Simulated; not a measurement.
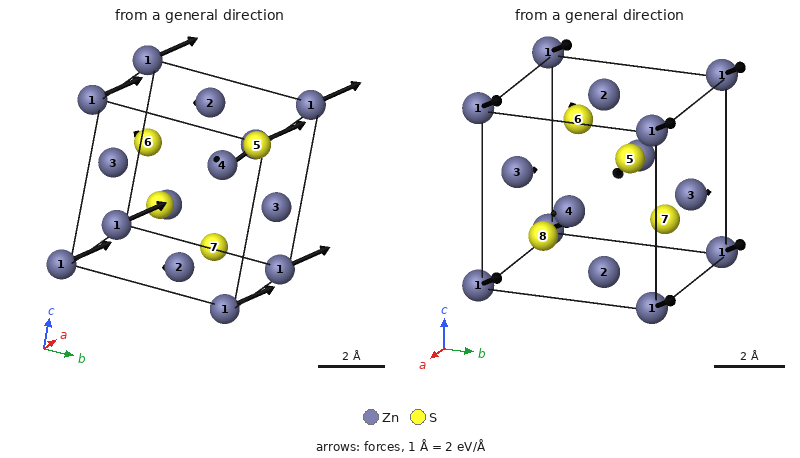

Drawn in the spheres-only manner and seen from two general directions. One simulation cell is framed, with atoms on its boundary repeated. The arrows are the computed forces on the atoms.

System: ZnS. Level of theory and settings: DFT PBEsol, scalar-relativistic, plane waves, PAW, plane waves up to 420 eV, 6×6×6 k-mesh, Gaussian smearing of 0.05 eV, no spin polarisation.

Question: Is this geometry relaxed?

Answer: No. The atoms still feel forces of up to about 2.7 eV/Å, far above a usual threshold of 0.01 to 0.03 eV/Å.

Question: Which atom feels the largest force?

Answer: Zn1, about 2.7 eV/Å.

Its origin is a structure as deposited in the Crystallography Open Database. The cell was then strained or its atoms displaced on purpose. The program was used for an electronic-structure calculation on it.

Run time: the PBEsol single point behind this (8 atoms in its input) needed 58 s of wall time on one thread of Arm Neoverse V2, with a peak memory of 0.55 GiB. The host was shared, and the program was a development build.
